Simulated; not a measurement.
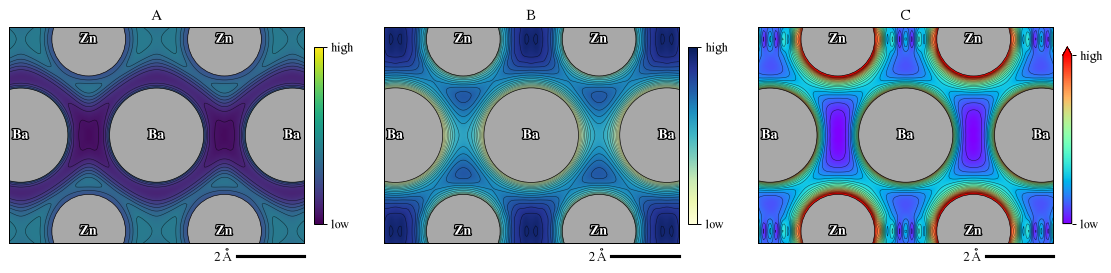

BaZn: 3 fields on the (011̄) plane of the conventional cell, with unlabelled colour scales. Grey discs cover the atomic cores.

Space group Pm-3m; a cell that goes back to a database of computed crystals (as listed there, or changed since), not necessarily the ambient phase.

Level of theory: Kohn-Sham DFT of a periodic cell, PBE, built-in PAW.

```
Ba Zn
1.0
     4.02339    0.00000    0.00000
     0.00000    4.02339    0.00000
     0.00000    0.00000    4.02339
Ba Zn
1 1
Direct
  0.00000 0.00000 0.00000
  0.50000 0.50000 0.50000
```

Question: The panels show electron localisation function, electrostatic potential energy of an electron and valence pseudo-density in some order. Assign them.

Answer: Panel A: electron localisation function. Panel B: electrostatic potential energy of an electron (low next to the atoms, rising into the space between them). Panel C: valence pseudo-density. From the grid: Ba–Zn (3.48 Å): ρ is about 0.09 e/Å³ halfway; the ELF is about 0.15 at the midpoint: no localised pair shows between them.

The PBE single point behind this (2 atoms in its input) needed 1 s of wall time on 2 threads of Arm Neoverse V2, with a peak memory of 0.33 GiB. Launch command: `dft run input.yaml --threads 2 --pin off --max-ram 5120MiB --backend cpu --events-out ev --progress --plain --runs-dir out`. The host was shared, and the program was a development build.
